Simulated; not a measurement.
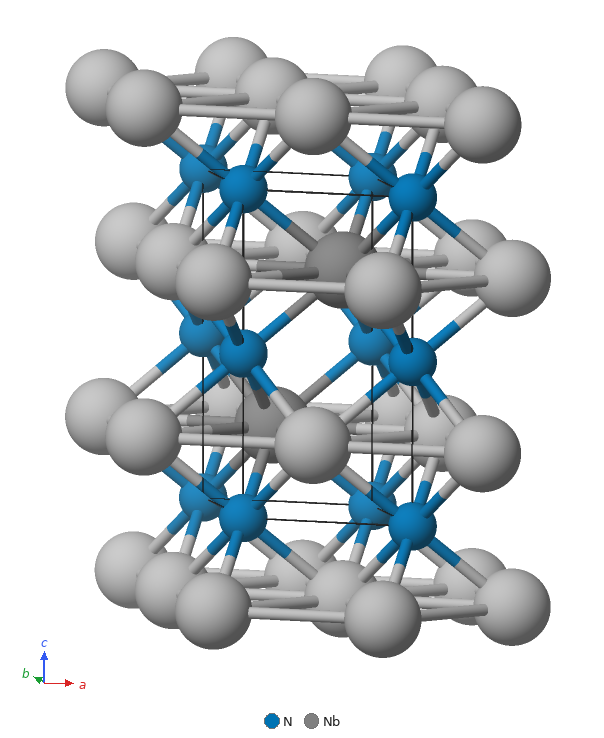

The structure above is drawn in ball-and-stick style and viewed slightly off an axis. The unit cell is drawn as a box. The first bonded neighbours in the surrounding cells are also shown, in fainter colours.

Cell parameters: a = 2.967 Å, b = 2.980 Å, c = 5.538 Å, α = 90.21°, β = 90.57°, γ = 120.43°.

Bonds shown: N–Nb up to 2.76 Å, Nb–Nb up to 3.02 Å (cut-off distances).

Which compound is drawn?

Answer. NbN. The cell holds 2 Nb, 2 N, counting shared atoms by their share.

Name the symmetric structure of which this is a distorted version.

Answer. Strictly the space group is P-1 (No. 2, within 0.01 Å). It is a distorted form of a primitive hexagonal structure, space group P6_3/mmc (No. 194) within 0.25 Å: anti-NiAs type.

The initial geometry was a structure as deposited in the Crystallography Open Database. The cell was then strained or its atoms displaced on purpose. The program was used for an electronic-structure calculation on it.

At this level of theory the run's own cell isn't at rest (stretched, at -9 GPa), so its distances can differ from those at equilibrium, the more so the softer the solid.

Cost: the run behind this (4 atoms in its input) took 2.7 min (wall time) on one thread of Arm Neoverse V2, with a peak memory of 2.1 GiB. Command: `dft run input.yaml --threads 1 --pin off --max-ram 4096MiB --backend cpu --events-out ev --progress --plain --runs-dir out`. The host was shared, and the program was a development build.
